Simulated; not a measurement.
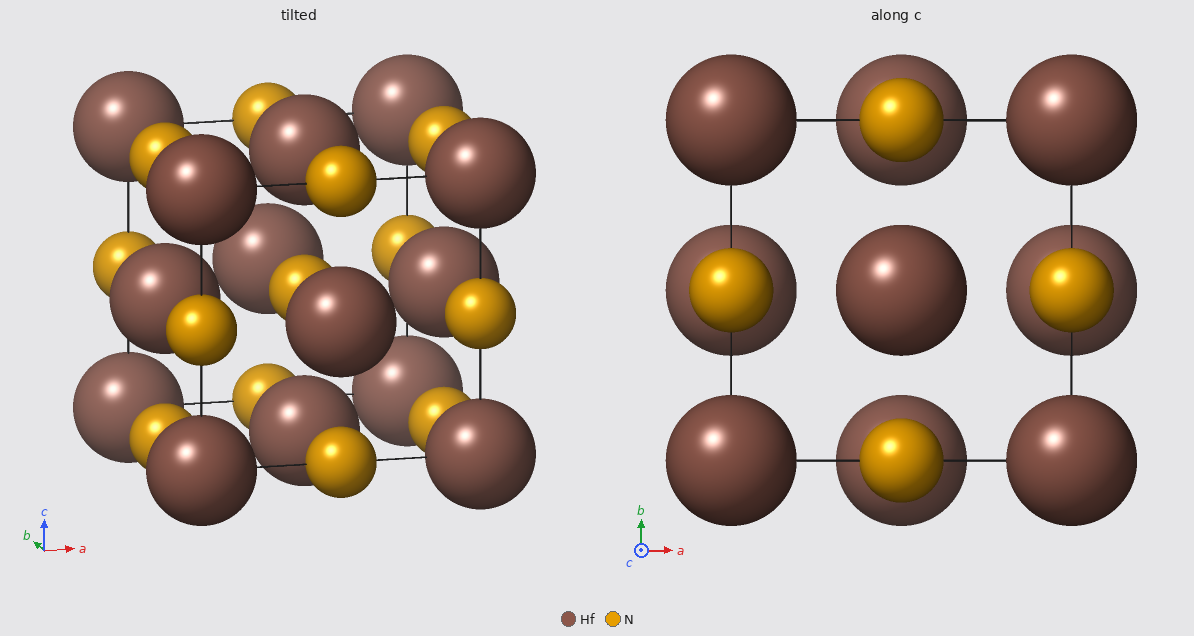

Structure drawing (spheres-only), viewed slightly off an axis and along the c axis. The lines enclose the conventional unit cell; boundary atoms appear with their images.

HfN, rock salt (NaCl type), space group Fm-3m (No. 225), a = 4.548 Å, b = 4.548 Å, c = 4.548 Å, α = 90.00°, β = 90.00°, γ = 90.00°. Source of the structure: a structure as deposited in the Crystallography Open Database. Earlier steps of the study may have refined or changed the cell and positions. It went into a calculation with the program.

This one geometry was computed with an electronic-structure code (DFT, plane waves, PAW) at four levels of theory: PBE, PBE with spin-orbit coupling, r2SCAN and LDA.

**Which level gives the highest pressure at this volume, and what does that say about its equilibrium volume?**

Highest: PBE (0.0 GPa) and PBE with spin-orbit coupling (-0.4 GPa), which points to the largest equilibrium volume. Lowest, with the smallest volume: LDA (-14.3 GPa). Levels within 0.5 GPa of each other can't be told apart.

**How does the band gap change with the level of theory?**

All levels give a metal.

**Collect the results in a table.**

| level | cutoff (eV) | k-mesh of the run's cell | gap (eV) | pressure (GPa) |
| --- | --- | --- | --- | --- |
| PBE | 420 | 16×16×16 | metal | 0.0 |
| PBE with spin-orbit coupling | 420 | 16×16×16 | metal | -0.4 |
| r2SCAN | 500 | 16×16×16 | metal | -4.1 |
| LDA | 420 | 16×16×16 | metal | -14.3 |

Gaps are taken on the k-mesh, the band path or extra points of each run.

Wall time of the runs with 2 atoms in the input: PBE single point, 19 s; LDA single point, 19 s; r2SCAN single point, 26 s; PBE single point with spin-orbit coupling, 36 s. They ran on one thread of Arm Neoverse V2. Launch command: `dft run input.yaml --threads 1 --pin off --max-ram 2560MiB --backend cpu --events-out ev --progress --plain --runs-dir out`. This isn't a like-for-like benchmark. The hosts were shared with other jobs. The program was a development build.
